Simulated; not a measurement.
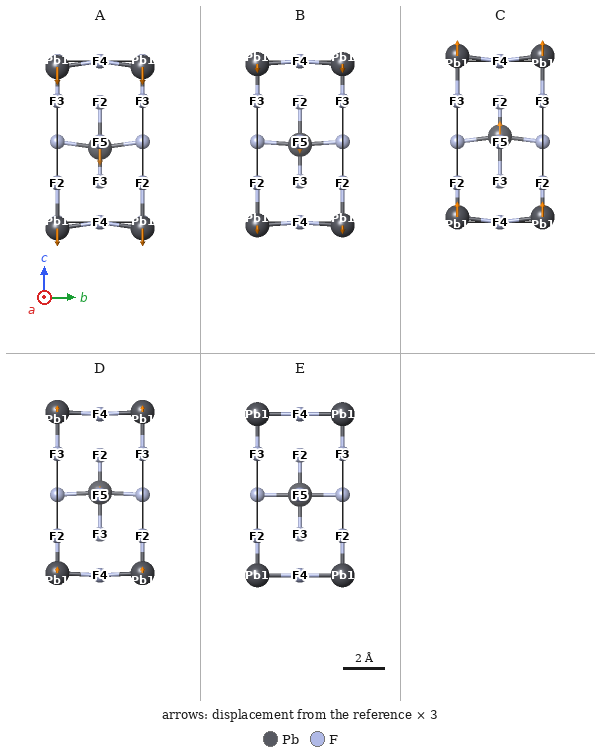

A scan of crystalline PbF4 (I4/mmm): the whole Pb sublattice is shifted rigidly, towards the nearest copy of atom 2 (F) at 1.967 Å, all else fixed. The picture is a ball-and-stick view of the conventional cell (2 times the calculation's cell), seen along the a axis. Orange arrows: displacements from the reference. Lengths and directions refer to the drawn axes.

The calculation used DFT PBEsol, scalar-relativistic, plane waves, PAW. Settings: plane-wave cutoff 420 eV; k-point mesh 10 × 10 × 10; occupations gaussian; smearing width 0.05 eV; no spin polarisation. Energies (free energies at the smearing named) are counted from the cell as listed in its source, which wasn't relaxed.

Q: Rank the frames from lowest to highest energy.

A: Lowest first: E (the displacement 0.00 Å, 0.00 eV/cell), D (the displacement 0.1125 Å, 0.26 eV/cell), B (the displacement −0.15 Å, 0.47 eV/cell), C (the displacement 0.2625 Å, 1.57 eV/cell), A (the displacement −0.30 Å, 2.14 eV/cell). Over the whole scan: of the computed points the lowest is at the displacement 0.00 Å, 0.00 eV/cell. The curvature at zero is about 40 eV/Å² per cell. The well is symmetric. At the highest point the shortest interatomic distance is 1.67 Å, against 1.97 Å in the reference. The distortion takes the space group from I4/mmm to I4mm.

Time and hardware: 9 of the runs behind this (PBEsol single point; inputs of 5 atoms) needed 5.4 to 14 s of wall time each (median 10 s), on one thread of Intel Xeon 6975P-C (Granite Rapids). Launch command: `dft run input.yaml --threads 1 --pin off --max-ram 2560MiB --backend cpu --events-out ev --progress --plain --runs-dir out`. The hosts were shared with other jobs. The program was a development build.
